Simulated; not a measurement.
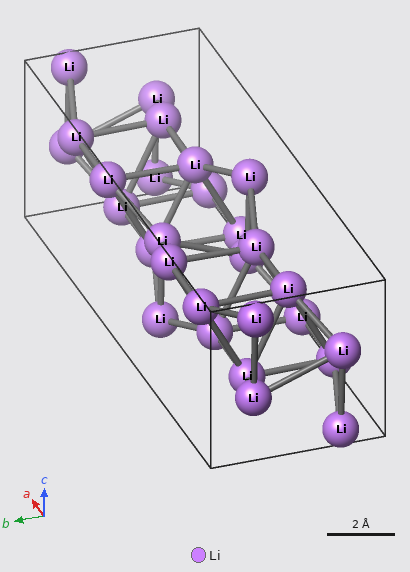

Crystalline Li (built on the database_64 type), before the relaxation. The picture is a ball-and-stick view of the conventional cell (2 times the calculation's cell), seen from a free direction. Lengths and directions refer to the drawn axes.

Case: structure listed in a database for this formula (Cmce, No. 64).

Computed with an electronic-structure code, DFT PBE, scalar-relativistic, plane waves, PAW.

Input
```yaml
crystal:
  lattice:
    - [8.046617, -2.787678, 0.0]
    - [8.046617, 2.787678, 0.0]
    - [0.0, 0.0, 5.406859]
  atoms:
    - { symbol: Li, position: [0.744047, 0.255953, 0.097809] }
    - { symbol: Li, position: [0.255953, 0.744047, 0.902191] }
    - { symbol: Li, position: [0.755953, 0.244047, 0.597809] }
    - { symbol: Li, position: [0.244047, 0.755953, 0.402191] }
    - { symbol: Li, position: [0.045179, 0.281959, 0.253871] }
    - { symbol: Li, position: [0.281959, 0.045179, 0.746129] }
    - { symbol: Li, position: [0.781959, 0.545179, 0.753871] }
    - { symbol: Li, position: [0.545179, 0.781959, 0.246129] }
    - { symbol: Li, position: [0.954821, 0.718041, 0.746129] }
    - { symbol: Li, position: [0.718041, 0.954821, 0.253871] }
    - { symbol: Li, position: [0.218041, 0.454821, 0.246129] }
    - { symbol: Li, position: [0.454821, 0.218041, 0.753871] }
basis:
  ecutwfc: 420
kpoints:
  mp_grid: { grid: [8, 8, 8] }
hamiltonian:
  xc: pbe
scf:
  occupations: { method: gaussian, width: 0.1 }
output:
  forces: true
  stress: true
  eigenvalues: true
relax:
  adjacent_minimum: "off"
  f_tol: 0.01
  max_steps: 80
  cell: { stress_tol: 0.05 }
```

Question: What does the optimiser find from here?

Answer: Over 7 accepted moves (9 points after the start) the energy falls by 87.9 meV per cell of the calculation. Largest force component: 0.036 eV/Å at the start, 0.0022 eV/Å at the end. Pressure: 0.08 GPa at the start and 0.00 GPa at the end. The line search rejected the trial step at point 4 of the run, counted from 0. The SCF was repeated once at an unchanged geometry on a basis and grid sized afresh for the cell, which shifted the energy by less than 0.05 meV per cell of the calculation at most. The largest moves relative to the cell, 0.54 Å, are those of Li1, Li2, Li3 and Li4. Li4 goes along +c. The drawn cell changes as follows: a 16.093 → 15.372 Å (−4.5 %), b 5.575 → 5.761 Å (+3.3 %), c 5.407 → 5.518 Å (+2.1 %); the volume changes by +0.7 %. Some distances before and after: Li1–Li12 3.298 → 2.975 Å, Li10–Li12 3.076 → 3.325 Å, Li1–Li2 3.044 → 2.879 Å, Li1–Li10 2.869 → 2.976 Å. Among the angles between lasting bonds that change: Li3–Li4–Li3 138.4° → 179.9°, Li2–Li4–Li3 112.6° → 89.9°, Li2–Li4–Li3 68.3° → 90.1°. The space group (tolerance 0.01 Å) goes from Cmce (No. 64) to Pmma (No. 51).

Step by step:

```json
{"step": "0", "E − E(0), meV/atom": "0.00", "largest force component, eV/Å": "0.0361", "pressure, GPa": "0.08", "volume, Å³/atom": "20.214", "note": ""}
{"step": "1", "E − E(0), meV/atom": "-4.13", "largest force component, eV/Å": "0.0362", "pressure, GPa": "0.06", "volume, Å³/atom": "20.235", "note": ""}
{"step": "2", "E − E(0), meV/atom": "-6.33", "largest force component, eV/Å": "0.0117", "pressure, GPa": "-0.04", "volume, Å³/atom": "20.415", "note": ""}
{"step": "3", "E − E(0), meV/atom": "-7.01", "largest force component, eV/Å": "0.0382", "pressure, GPa": "0.02", "volume, Å³/atom": "20.357", "note": ""}
{"step": "4", "E − E(0), meV/atom": "-5.23", "largest force component, eV/Å": "0.1288", "pressure, GPa": "0.08", "volume, Å³/atom": "20.246", "note": "rejected"}
{"step": "5", "E − E(0), meV/atom": "-7.27", "largest force component, eV/Å": "0.0043", "pressure, GPa": "0.00", "volume, Å³/atom": "20.372", "note": ""}
{"step": "6", "E − E(0), meV/atom": "-7.31", "largest force component, eV/Å": "0.0021", "pressure, GPa": "0.00", "volume, Å³/atom": "20.371", "note": ""}
{"step": "7", "E − E(0), meV/atom": "-7.32", "largest force component, eV/Å": "0.0039", "pressure, GPa": "0.00", "volume, Å³/atom": "20.364", "note": ""}
{"step": "8", "E − E(0), meV/atom": "-7.32", "largest force component, eV/Å": "0.0022", "pressure, GPa": "0.00", "volume, Å³/atom": "20.363", "note": ""}
{"step": "9", "E − E(0), meV/atom": "-7.32", "largest force component, eV/Å": "0.0022", "pressure, GPa": "0.00", "volume, Å³/atom": "20.363", "note": "same geometry, new basis"}
```

The end point in the same view:

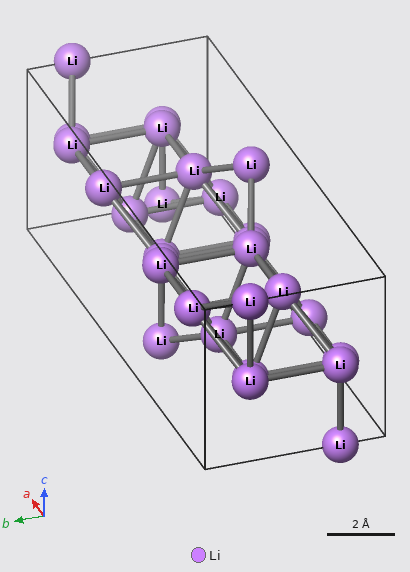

Run time: the PBE cell relaxation behind this (12 atoms in its input) took 5.8 min on one thread (processor not recorded). The program was a development build.
